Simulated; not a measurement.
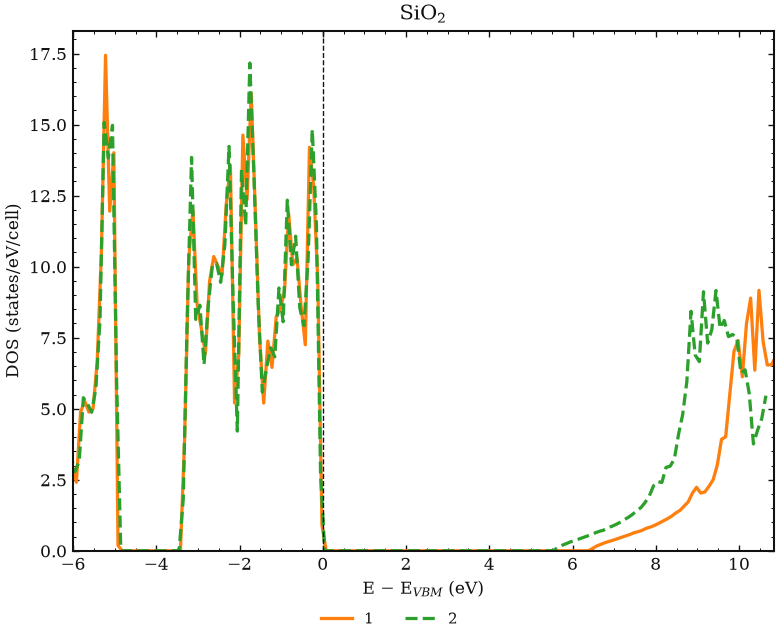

Total densities of states of SiO₂, space group Fddd, 12 atoms in the primitive cell (a = 8.74 Å, b = 7.73 Å, c = 5.27 Å, α = 82.15°, β = 61.16°, γ = 36.69°), by two methods on the same cell. Each is counted from its own valence-band top.

Which curve is which? The methods: r2SCAN, LDA.

1 is r2SCAN; 2 is LDA. r2SCAN gives a gap of 6.39 eV and LDA gives a gap of 5.53 eV.

Settings. r2SCAN: built-in PAW, no spin polarisation, no spin-orbit coupling, 7×7×7 k mesh in the self-consistent step, 500 eV cutoff, Fermi-Dirac smearing of 0.05 eV. LDA: built-in PAW, no spin polarisation, no spin-orbit coupling, 7×7×7 k mesh in the self-consistent step, 420 eV cutoff, Fermi-Dirac smearing of 0.05 eV.

Gaps are the smallest over all k points computed. Odd divisions of the mesh miss points on the zone boundary, where band edges often lie, so the gap on the mesh can be too wide. The PAW data sets were made with another functional. LDA, GGA and most meta-GGA functionals understate gaps. The usual form of SiO2 is α-quartz.

Run times: of two timed runs behind this (inputs of 12 atoms), the shorter took 44 s of wall time and the longer 76 s, on 4 threads of Arm Neoverse V1. Launch command: `dft run input.yaml --threads 4 --pin off --max-ram 11264MiB --backend cpu --events-out ev --progress --plain --runs-dir out`. The hosts were shared, and the program was a development build.
